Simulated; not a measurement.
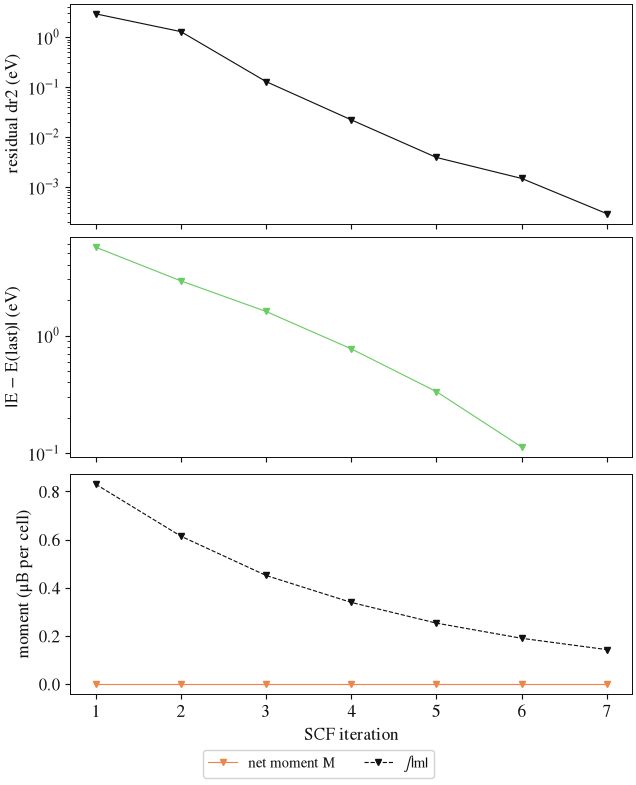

The plot shows the SCF iterations of a calculation: density residual dr2, distance of the Harris–Foulkes energy from its last value, magnetic moments. dr2 is the charge part; the magnetisation has a residual of its own.

ZnCdTe2 (8 atoms in the cell), run with an electronic-structure code.

```
crystal:
  lattice:
    - [-3.2399215802, 3.2399215802, 6.4174536531]
    - [3.2399215802, -3.2399215802, 6.4174536531]
    - [3.2399215802, 3.2399215802, -6.4174536531]
  atoms:
    - { symbol: Zn, position: [0.75, 0.25, 0.5], spin: 1.0 }
    - { symbol: Zn, position: [0.0, 0.0, 0.0], spin: -4.0 }
    - { symbol: Cd, position: [0.25, 0.75, 0.5], spin: -4.0 }
    - { symbol: Cd, position: [0.5, 0.5, 0.0], spin: 2.0 }
    - { symbol: Te, position: [0.648554139, 0.625, 0.523554139], spin: 1.0 }
    - { symbol: Te, position: [0.101445861, 0.125, 0.476445861], spin: 1.0 }
    - { symbol: Te, position: [0.875, 0.351445861, 0.976445861], spin: 1.0 }
    - { symbol: Te, position: [0.375, 0.898554139, 0.023554139], spin: 0.5 }
basis:
  ecutwfc: 420
kpoints:
  mp_grid: { grid: [6, 6, 6] }
hamiltonian:
  xc: pbe
scf:
  occupations: { method: gaussian, width: 0.02 }
  n_extra_bands: 4
output:
  forces: true
  eigenvalues: true
  stress: true
relax:
  adjacent_minimum: "off"
  f_tol: 0.01
  max_steps: 30
  cell: { stress_tol: 0.1, fix: [volume] }
magnetization:
  spin_polarized: true
```

Run as:
```bash
dft run input.yaml --threads 1 --pin off --max-ram 2560MiB --backend cpu --events-out ev --progress --plain --runs-dir out
```

**Was self-consistency reached?**

It was still iterating, at step 7, when the time limit ended it. The residual is still falling at the last step (down to 3 × 10⁻⁴). From the first spectrum the program read the system as an insulator and chose the Resta preconditioner.

**What is the residual at the start and at the end?**

It starts near 3 and ends near 3 × 10⁻⁴ eV.

**What happens to the magnetisation?**

The net moment stays at 0.00 μB per cell, though in an unconverged run this needn't be final.

Run time: the run behind this (8 atoms in its input) was stopped at its time limit after 2.7 min of wall time on one thread of Intel Xeon 6975P-C (Granite Rapids), with a peak memory of 2.3 GiB. The host was shared, and the program was a development build.
